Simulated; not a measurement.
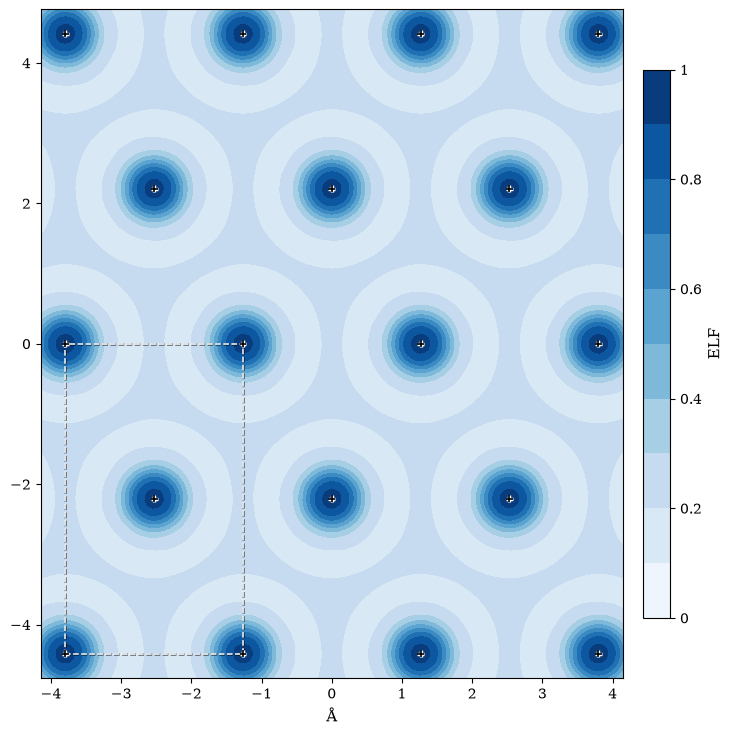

The electron localisation function on a plane through atoms (crosses mark nuclei in the plane).

Theory: DFT, PBEsol, PAW with the program's default frozen-core files, scalar-relativistic.

Candidates:
A. Fe, a = 2.43 Å, b = 4.75 Å, c = 4.30 Å, α = 90.00°, β = 89.90°, γ = 90.16°. Space group P-1; a cell that goes back to a database of computed crystals (as listed there, or changed since), not necessarily the ambient phase; computed pressure about −13 GPa in this cell; spin-polarised.
B. ZnCu, a = 2.92 Å, b = 2.92 Å, c = 2.94 Å, α = 90.00°, β = 90.00°, γ = 90.00°. Space group P4/mmm; changed on purpose from its base cell (equal xx and yy strain of -1 %, PAW files); computed pressure about −2 GPa in this cell; computed without spin polarisation.
C. Cu, a = 2.53 Å, b = 2.53 Å, c = 3.62 Å, α = 90.00°, β = 90.00°, γ = 90.00°. Space group I4/mmm; changed on purpose from its base cell (equal xx and yy strain of -1 %, PAW files); computed pressure about −4 GPa in this cell; computed without spin polarisation.

Which candidate gave the map?

Candidate C: Cu on the (101) plane of the conventional cell, which holds Cu. Cu–Cu (2.53 Å): the ELF is about 0.20 at the midpoint: no localised pair shows between them.

Run times: 3 timed runs behind this took 5.3 s to 3 min of wall time each, on one thread of Arm Neoverse V1 or Arm Neoverse V2. Launch command: `dft run input.yaml --threads 1 --pin off --max-ram 3072MiB --backend cpu --events-out ev --progress --plain --runs-dir out`. The hosts were shared, so the times are rough. The program was a development build.
